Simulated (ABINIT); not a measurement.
LuAs: phonon bands calculation (part 2 of 4)

Continued. System: LuAs (2 atoms in the cell). Method: Kohn-Sham DFT of a periodic cell, LDA, JTH PAW LDA v2.0, no spin polarisation (ABINIT 10.8.3); cutoff 625.86 eV, 4×4×4 k-mesh, fermi-dirac of 0.05 eV. The structure derives from a Materials Project entry.

Geometry of the input (Å; fractional positions):
```
0.0000  2.7756  2.7756
2.7756  0.0000  2.7756
2.7756  2.7756  0.0000
Lu 0.5000  0.5000  0.5000
As 0.0000  0.0000  0.0000
```

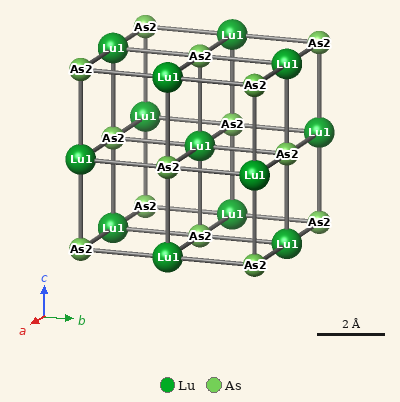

*The structure (ball-and-stick view of the cell 4 times as large as that of the calculation, set on its symmetry axes, seen slightly off an axis; atoms are numbered from 1 in the order of the input). An atom can appear more than once, as a periodic image.*

## What the program printed, continued
```
--- !ResultsGS
iteration_state: {dtset: 1, }
comment   : Summary of ground state results
lattice_vectors:
- [  0.0000000,   5.2450847,   5.2450847, ]
- [  5.2450847,   0.0000000,   5.2450847, ]
- [  5.2450847,   5.2450847,   0.0000000, ]
lattice_lengths: [   7.41767,    7.41767,    7.41767, ]
lattice_angles: [ 60.000,  60.000,  60.000, ] # degrees, (23, 13, 12)
lattice_volume:   2.8859415E+02
convergence: {deltae: -5.286E-12, res2:  2.536E-14, residm:  9.726E-15, diffor: null, }
etotal    :  -3.92371933E+02
entropy   :   0.00000000E+00
fermie    :   2.63265897E-01
cartesian_stress_tensor: # hartree/bohr^3
- [ -1.62621389E-05,   0.00000000E+00,   0.00000000E+00, ]
- [  0.00000000E+00,  -1.62621389E-05,   0.00000000E+00, ]
- [  0.00000000E+00,   0.00000000E+00,  -1.62621389E-05, ]
pressure_GPa:   4.7845E-01
xred      :
- [  5.0000E-01,   5.0000E-01,   5.0000E-01, Lu]
- [  0.0000E+00,   0.0000E+00,   0.0000E+00, As]
cartesian_forces: # hartree/bohr
- [ -0.00000000E+00,  -0.00000000E+00,  -0.00000000E+00, ]
- [ -0.00000000E+00,  -0.00000000E+00,  -0.00000000E+00, ]
force_length_stats: {min:   0.00000000E+00, max:   0.00000000E+00, mean:   0.00000000E+00, }
...

 Integrated electronic density in atomic spheres:
 ------------------------------------------------
 Atom  Sphere_radius  Integrated_density
    1        2.50723         22.77535872
    2        2.10392         12.81592233

================================================================================

 ----iterations are completed or convergence reached----

 Mean square residual over all n,k,spin=   38.952E-16; max=  97.263E-16
 reduced coordinates (array xred) for    2 atoms
       0.500000000000      0.500000000000      0.500000000000
       0.000000000000      0.000000000000      0.000000000000
 rms dE/dt=  0.0000E+00; max dE/dt=  0.0000E+00; dE/dt below (all hartree)
    1       0.000000000000      0.000000000000      0.000000000000
    2       0.000000000000      0.000000000000      0.000000000000

 cartesian coordinates (angstrom) at end:
    1      2.77557930816434     2.77557930816434     2.77557930816434
    2      0.00000000000000     0.00000000000000     0.00000000000000

 cartesian forces (hartree/bohr) at end:
    1     -0.00000000000000    -0.00000000000000    -0.00000000000000
    2     -0.00000000000000    -0.00000000000000    -0.00000000000000
 frms,max,avg= 0.0000000E+00 0.0000000E+00   0.000E+00  0.000E+00  0.000E+00 h/b

 cartesian forces (eV/Angstrom) at end:
    1     -0.00000000000000    -0.00000000000000    -0.00000000000000
    2     -0.00000000000000    -0.00000000000000    -0.00000000000000
 frms,max,avg= 0.0000000E+00 0.0000000E+00   0.000E+00  0.000E+00  0.000E+00 e/A
 length scales=  7.417669965300  7.417669965300  7.417669965300 bohr
              =  3.925261900973  3.925261900973  3.925261900973 angstroms
 Fermi (or HOMO) energy (hartree) =   0.26327   Average Vxc (hartree)=  -0.39428
 Eigenvalues (hartree) for nkpt=  10  k points:
 kpt#   1, nband= 28, wtk=  0.09375, kpt= -0.1250 -0.2500  0.0000 (reduced coord)
  -1.79238   -1.01324   -1.01318   -1.01251   -1.01247   -1.01247   -0.71672   -0.71467
  -0.71444   -0.15116    0.08718    0.08865    0.08892    0.09004    0.09091    0.09109
   0.09144    0.16384    0.22021    0.23294    0.30687    0.36718    0.37543    0.42072
   0.44088    0.55083    0.63063    0.65820
      occupation numbers for kpt#   1
   2.00000    2.00000    2.00000    2.00000    2.00000    2.00000    2.00000    2.00000
   2.00000    2.00000    2.00000    2.00000    2.00000    2.00000    2.00000    2.00000
   2.00000    2.00000    2.00000    2.00000    0.00000    0.00000    0.00000    0.00000
   0.00000    0.00000    0.00000    0.00000
 prteigrs : prtvol=0 or 1, do not print more k-points.

--- !EnergyTerms
iteration_state     : {dtset: 1, }
comment             : Components of total free energy in Hartree
kinetic             :  1.83475433293062E+01
hartree             :  9.48265311873889E+01
xc                  : -7.76326133004273E+00
Ewald energy        : -2.24707162346715E+02
psp_core            :  1.33178834457047E+01
local_psp           : -2.41050884271538E+02
PAW spherical_terms : -4.53425451192798E+01
internal            : -3.92371895105176E+02
'-kT*entropy'       : -3.83788161761467E-05
total_energy        : -3.92371933483992E+02
total_energy_eV     : -1.06769842341153E+04
...

--- !EnergyTermsDC
iteration_state     : {dtset: 1, }
comment             : '"Double-counting" decomposition of free energy'
band_energy         : -1.59829772664217E+01
Ewald energy        : -2.24707162346715E+02
psp_core            :  1.33178834457047E+01
xc_dc               : -9.24544388121145E+01
PAW spherical_terms : -7.25452001075814E+01
internal            : -3.92371895087128E+02
'-kT*entropy'       : -3.83788161761467E-05
total_energy_dc     : -3.92371933465944E+02
total_energy_dc_eV  : -1.06769842336242E+04
...

--- !EnergyTermsWithPAWCore
iteration_state     : {dtset: 1, }
comment             : 'Components of total free energy, including PAW core contributions'
Total energy        : -1.68127726891833E+04
Total energy DC     : -1.68127726891653E+04
Total energy (eV)   : -4.57498851511247E+05
Total energy DC (eV): -4.57498851510756E+05
...

 Cartesian components of stress tensor (hartree/bohr^3)
  sigma(1 1)= -1.62621389E-05  sigma(3 2)=  0.00000000E+00
  sigma(2 2)= -1.62621389E-05  sigma(3 1)=  0.00000000E+00
  sigma(3 3)= -1.62621389E-05  sigma(2 1)=  0.00000000E+00

-Cartesian components of stress tensor (GPa)         [Pressure=  4.7845E-01 GPa]
- sigma(1 1)= -4.78448644E-01  sigma(3 2)=  0.00000000E+00
- sigma(2 2)= -4.78448644E-01  sigma(3 1)=  0.00000000E+00
- sigma(3 3)= -4.78448644E-01  sigma(2 1)=  0.00000000E+00

================================================================================
== DATASET  2 ==================================================================

--- !DatasetInfo
iteration_state: {dtset: 2, }
dimensions: {natom: 2, nkpt: 128, mband: 28, nsppol: 1, nspinor: 1, nspden: 1, mpw: 1526, }
cutoff_energies: {ecut:  23.0, pawecutdg:  45.0, }
electrons: {nelect:   4.00000000E+01, charge:   0.00000000E+00, occopt:   3.00000000E+00, tsmear:   1.83747000E-03, }
meta: {optdriver: 1, rfphon: 1, }
...

 mkfilename : getwfk/=0, take file _WFK from output of DATASET   1.

 Exchange-correlation functional for the present dataset will be:
  LDA: Perdew-Wang 92 LSD fit to Ceperley-Alder data - ixc=7
  J.P.Perdew and Y.Wang, PRB 45, 13244 (1992)

 Real(R)+Recip(G) space primitive vectors, cartesian coordinates (Bohr,Bohr^-1):
 R(1)=  0.0000000  5.2450847  5.2450847  G(1)= -0.0953273  0.0953273  0.0953273
 R(2)=  5.2450847  0.0000000  5.2450847  G(2)=  0.0953273 -0.0953273  0.0953273
 R(3)=  5.2450847  5.2450847  0.0000000  G(3)=  0.0953273  0.0953273 -0.0953273
 Unit cell volume ucvol=  2.8859415E+02 bohr^3
 Angles (23,13,12)=  6.00000000E+01  6.00000000E+01  6.00000000E+01 degrees
 setup1 : take into account q-point for computing boxcut.

 Coarse grid specifications (used for wave-functions):

 getcut: wavevector=  0.0000  0.0000  0.0000  ngfft=  36  36  36
         ecut(hartree)=     23.000   => boxcut(ratio)=   2.24805

 getcut : COMMENT -
  Note that boxcut > 2.2 ; recall that boxcut=Gcut(box)/Gcut(sphere) = 2
  is sufficient for exact treatment of convolution.
  Such a large boxcut is a waste : you could raise ecut
  e.g. ecut=   29.058939 Hartrees makes boxcut=2

 Fine grid specifications (used for densities):

 getcut: wavevector=  0.0000  0.0000  0.0000  ngfft=  48  48  48
         ecut(hartree)=     45.000   => boxcut(ratio)=   2.14290
--------------------------------------------------------------------------------

 ==>  initialize data related to q vector <==

 The list of irreducible perturbations for this q vector is:
    1)    idir= 1    ipert=   1
    2)    idir= 1    ipert=   2

================================================================================

 The perturbation idir=   2  ipert=   1 is
 symmetric of a previously calculated perturbation.
 So, its SCF calculation is not needed.

 The perturbation idir=   3  ipert=   1 is
 symmetric of a previously calculated perturbation.
 So, its SCF calculation is not needed.

 The perturbation idir=   2  ipert=   2 is
 symmetric of a previously calculated perturbation.
 So, its SCF calculation is not needed.

 The perturbation idir=   3  ipert=   2 is
 symmetric of a previously calculated perturbation.
 So, its SCF calculation is not needed.

--------------------------------------------------------------------------------
 Perturbation wavevector (in red.coord.)   0.000000  0.000000  0.000000
 Perturbation : displacement of atom   1   along direction   1
 Found     4 symmetries that leave the perturbation invariant.
 symkpt : the number of k-points, thanks to the symmetries,
 is reduced to    40 .

--------------------------------------------------------------------------------

--------------------------------------------------------------------------------

 dfpt_looppert : total number of electrons, from k and k+q
  fully or partially occupied states are    4.000000E+01 and    4.000000E+01.
 Initialisation of the first-order wave-functions :
  ireadwf=   0

--- !BeginCycle
iteration_state: {dtset: 2, }
solver: {iscf: 7, nstep: 80, nline: 4, wfoptalg: 10, }
tolerances: {tolvrs: 1.00E-08, }
...

     iter   2DEtotal(Ha)        deltaE(Ha) residm    vres2
-ETOT  1   12122.663014925      9.960E+03 1.019E+02 5.516E+07
 ETOT  2   253.28381555087     -1.187E+04 6.879E+01 2.498E+05
 ETOT  3   30.770961017994     -2.225E+02 5.813E+00 1.782E+05
 ETOT  4   6.1120396619777     -2.466E+01 8.879E-01 9.945E+03
 ETOT  5   3.8017916598002     -2.310E+00 4.419E-02 1.072E+02
 ETOT  6   3.7525053061218     -4.929E-02 1.113E-02 1.824E+01
 ETOT  7   3.7470255776162     -5.480E-03 3.507E-04 3.960E+00
 ETOT  8   3.7461228183557     -9.028E-04 8.411E-05 9.958E-02
 ETOT  9   3.7460990332839     -2.379E-05 5.968E-06 5.853E-03
 ETOT 10   3.7460978990772     -1.134E-06 8.555E-07 6.455E-04
 ETOT 11   3.7460976569901     -2.421E-07 1.223E-07 2.063E-05
 ETOT 12   3.7460976519143     -5.076E-09 1.230E-08 2.726E-06
 ETOT 13   3.7460976508451     -1.069E-09 2.593E-09 5.271E-08
 ETOT 14   3.7460976508424     -2.728E-12 2.721E-10 2.338E-08
 ETOT 15   3.7460976505937     -2.487E-10 6.066E-11 2.849E-09

 At SCF step   15       vres2   =  2.85E-09 < tolvrs=  1.00E-08 =>converged.
================================================================================

 ----iterations are completed or convergence reached----

 Mean square residual over all n,k,spin=   12.617E-14; max=  60.659E-12

 2DEtotal=    0.3746097651E+01 Ha. Also 2DEtotal=    0.101936510085E+03 eV
    (2DErelax=   -2.1591875567E+03 Ha. 2DEnonrelax=    2.1629336544E+03 Ha)
    (  non-var. 2DEtotal :    3.7460620681E+00 Ha)

--------------------------------------------------------------------------------
 Perturbation wavevector (in red.coord.)   0.000000  0.000000  0.000000
 Perturbation : displacement of atom   2   along direction   1
 Found     4 symmetries that leave the perturbation invariant.
 symkpt : the number of k-points, thanks to the symmetries,
 is reduced to    40 .

--------------------------------------------------------------------------------

--------------------------------------------------------------------------------

 dfpt_looppert : total number of electrons, from k and k+q
  fully or partially occupied states are    4.000000E+01 and    4.000000E+01.
 Initialisation of the first-order wave-functions :
  ireadwf=   0

--- !BeginCycle
iteration_state: {dtset: 2, }
solver: {iscf: 7, nstep: 80, nline: 4, wfoptalg: 10, }
tolerances: {tolvrs: 1.00E-08, }
...

     iter   2DEtotal(Ha)        deltaE(Ha) residm    vres2
-ETOT  1   1933.2232978907      4.738E+03 1.341E+01 1.300E+07
 ETOT  2   153.28990530230     -1.780E+03 9.999E+00 8.836E+05
 ETOT  3   4.6893008207781     -1.486E+02 1.396E+00 1.156E+03
 ETOT  4   3.6596874816197     -1.030E+00 1.267E-01 1.056E+02
 ETOT  5   3.5597985977202     -9.989E-02 9.695E-03 1.994E+01
 ETOT  6   3.5525582201336     -7.240E-03 1.817E-03 1.425E+00
 ETOT  7   3.5507925684070     -1.766E-03 1.326E-04 5.428E-01
 ETOT  8   3.5506085891385     -1.840E-04 2.105E-05 4.752E-02
 ETOT  9   3.5505839892522     -2.460E-05 2.157E-06 5.953E-03
 ETOT 10   3.5505826897198     -1.300E-06 2.445E-07 1.000E-03
 ETOT 11   3.5505822789838     -4.107E-07 4.284E-08 1.611E-05
 ETOT 12   3.5505822739843     -4.999E-09 5.131E-09 9.862E-06
 ETOT 13   3.5505822707511     -3.233E-09 6.736E-10 1.547E-06
 ETOT 14   3.5505822702263     -5.248E-10 8.144E-11 3.033E-07
 ETOT 15   3.5505822701499     -7.640E-11 2.030E-11 1.155E-09

 At SCF step   15       vres2   =  1.15E-09 < tolvrs=  1.00E-08 =>converged.
================================================================================

 ----iterations are completed or convergence reached----

 Mean square residual over all n,k,spin=   13.131E-14; max=  20.302E-12

 2DEtotal=    0.3550582270E+01 Ha. Also 2DEtotal=    0.966162655512E+02 eV
    (2DErelax=    2.8087364068E+03 Ha. 2DEnonrelax=   -2.8051858245E+03 Ha)
    (  non-var. 2DEtotal :    3.5505761231E+00 Ha)

================================================================================

 ---- first-order wavefunction calculations are completed ----

 ==> Compute Derivative Database <==

  Dynamical matrix, in cartesian coordinates,
   if specified in the inputs, asr has been imposed
     j1       j2             matrix element
  dir pert dir pert     real part    imaginary part

   1    1   1    1         0.0646657734         0.0000000000
   1    1   1    2        -0.0646657734         0.0000000000

   2    1   2    1         0.0646657734         0.0000000000
   2    1   2    2        -0.0646657734         0.0000000000

   3    1   3    1         0.0646657734         0.0000000000
   3    1   3    2        -0.0646657734         0.0000000000

   1    2   1    1        -0.0646659254         0.0000000000
   1    2   1    2         0.0646659254         0.0000000000

   2    2   2    1        -0.0646659254         0.0000000000
   2    2   2    2         0.0646659254         0.0000000000

   3    2   3    1        -0.0646659254         0.0000000000
   3    2   3    2         0.0646659254         0.0000000000

  Phonon wavevector (reduced coordinates) :  0.00000  0.00000  0.00000
 Phonon energies in Hartree :
   0.000000E+00  0.000000E+00  0.000000E+00  8.223358E-04  8.223358E-04
   8.223358E-04
 Phonon frequencies in cm-1    :
   0.000000E+00  0.000000E+00  0.000000E+00  1.804818E+02  1.804818E+02
   1.804818E+02

================================================================================
== DATASET  3 ==================================================================

--- !DatasetInfo
iteration_state: {dtset: 3, }
dimensions: {natom: 2, nkpt: 256, mband: 28, nsppol: 1, nspinor: 1, nspden: 1, mpw: 1526, }
cutoff_energies: {ecut:  23.0, pawecutdg:  45.0, }
electrons: {nelect:   4.00000000E+01, charge:   0.00000000E+00, occopt:   3.00000000E+00, tsmear:   1.83747000E-03, }
meta: {optdriver: 1, rfphon: 1, }
...

 mkfilename : getwfk/=0, take file _WFK from output of DATASET   1.

 Exchange-correlation functional for the present dataset will be:
  LDA: Perdew-Wang 92 LSD fit to Ceperley-Alder data - ixc=7
  J.P.Perdew and Y.Wang, PRB 45, 13244 (1992)

 Real(R)+Recip(G) space primitive vectors, cartesian coordinates (Bohr,Bohr^-1):
 R(1)=  0.0000000  5.2450847  5.2450847  G(1)= -0.0953273  0.0953273  0.0953273
 R(2)=  5.2450847  0.0000000  5.2450847  G(2)=  0.0953273 -0.0953273  0.0953273
 R(3)=  5.2450847  5.2450847  0.0000000  G(3)=  0.0953273  0.0953273 -0.0953273
 Unit cell volume ucvol=  2.8859415E+02 bohr^3
 Angles (23,13,12)=  6.00000000E+01  6.00000000E+01  6.00000000E+01 degrees
 setup1 : take into account q-point for computing boxcut.

 Coarse grid specifications (used for wave-functions):

 getcut: wavevector=  0.5000  0.0000  0.0000  ngfft=  36  36  36
         ecut(hartree)=     23.000   => boxcut(ratio)=   2.18605

 Fine grid specifications (used for densities):

 getcut: wavevector=  0.5000  0.0000  0.0000  ngfft=  48  48  48
         ecut(hartree)=     45.000   => boxcut(ratio)=   2.09850
--------------------------------------------------------------------------------

 ==>  initialize data related to q vector <==

 The list of irreducible perturbations for this q vector is:
    1)    idir= 1    ipert=   1
    2)    idir= 2    ipert=   1
    3)    idir= 1    ipert=   2
    4)    idir= 2    ipert=   2

================================================================================

 The perturbation idir=   3  ipert=   1 is
 symmetric of a previously calculated perturbation.
 So, its SCF calculation is not needed.

 The perturbation idir=   3  ipert=   2 is
 symmetric of a previously calculated perturbation.
 So, its SCF calculation is not needed.

--------------------------------------------------------------------------------
 Perturbation wavevector (in red.coord.)   0.500000  0.000000  0.000000
 Perturbation : displacement of atom   1   along direction   1
 Found     2 symmetries that leave the perturbation invariant.
 symkpt : the number of k-points, thanks to the symmetries,
 is reduced to   144 .

--------------------------------------------------------------------------------
```

Run time: the ABINIT run behind this took 7.1 min on 4 MPI ranks of AMD EPYC 9R45 (Zen 5). The host was shared, so the time is rough.
